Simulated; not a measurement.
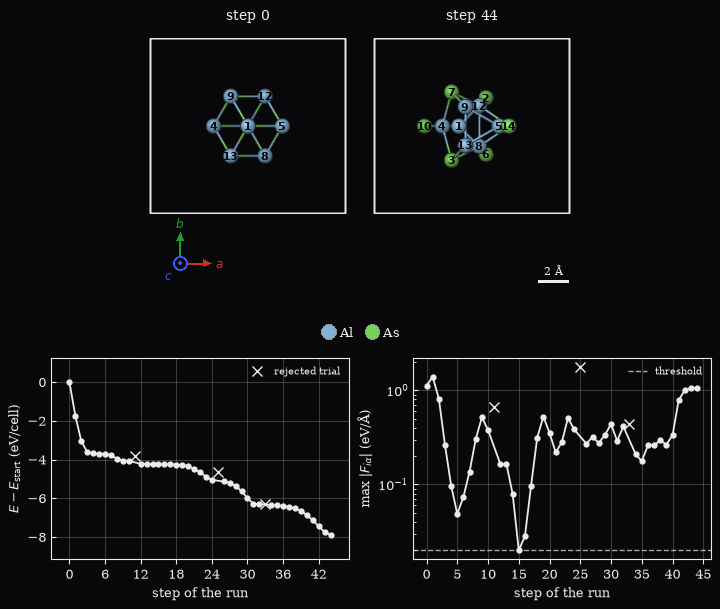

First and last geometry of a relaxation of a wire of composition AlAs, with the history of the run. A ball-and-stick model of the cell of the calculation, with the vacuum cut short, seen along the c axis.

Case: wire along [1 1 1], 14 atoms a period.

All numbers below come from DFT PBE, scalar-relativistic, plane waves, PAW. Set-up: plane-wave cutoff 420 eV; k-point mesh 1 × 1 × 4; occupations gaussian; smearing width 0.05 eV; collinear spin; cell relaxed at fixed a, b, alpha, beta, gamma; force threshold 0.02 eV/Å; at most 45 steps.

Q: What do the curves and the structures tell?

A: The relaxation stopped without meeting its thresholds, so the last structure isn't shown to be converged. It used up its limit of 45 steps. The largest move relative to the centre of the atoms is that of an As atom, 2.89 Å. Largest moves by element: As 2.89 Å, Al 1.06 Å. Along the periodic axis the drawn cell goes c 9.921 → 7.760 Å (−21.8 %). Among the contacts that change: As–As 7.015 → 3.199 Å, Al–As 4.749 → 2.572 Å, As–As 4.050 → 2.485 Å, Al–Al 4.050 → 2.636 Å. New bonds form, among them: Al–As (4.75 → 2.57 Å), As–As (4.05 → 2.49 Å). Bonds break, among them: Al–As (2.48 → 3.44 Å), Al–As (2.48 → 3.68 Å). Among the angles between lasting bonds that change: Al–As–Al 109.5° → 66.8°, As–Al–As 109.5° → 147.8°, Al–As–Al 109.5° → 71.2°. After 41 accepted moves (44 points after the start) the energy has fallen by 7.891 eV per cell of the calculation. The largest force component goes from 1.1 to 1.1 eV/Å. The line search rejected the trial steps at points 11, 25, 33 of the run, counted from 0. The program noted that the starting moments weren't kept. Cost: 34 min on 4 threads of Arm Neoverse V2, with other jobs on the host, peak memory 3.7 GiB.

```csv
step,"E − E(0), meV/atom","largest force component, eV/Å",note
0,0.00,1.1216,
1,-124.57,1.3890,
2,-217.96,0.8193,
3,-257.37,0.2624,
4,-262.39,0.0973,
5,-263.70,0.0484,
6,-265.09,0.0740,
7,-269.00,0.1365,
8,-281.78,0.3036,
9,-289.24,0.5160,
10,-289.96,0.3795,
12,-301.35,0.1649,
14,-302.31,0.0794,
15,-302.42,0.0199,
17,-302.78,0.0972,
19,-305.81,0.5265,
21,-319.93,0.2186,
23,-348.71,0.5088,
24,-360.45,0.3844,
26,-366.19,0.2703,
28,-382.51,0.2756,
30,-427.72,0.4370,
31,-448.66,0.2909,
33,-449.05,0.4359,rejected
35,-454.55,0.1773,
37,-460.14,0.2617,
39,-474.01,0.2657,
40,-490.26,0.3325,
42,-531.71,1.0020,
44,-563.65,1.0635,
```
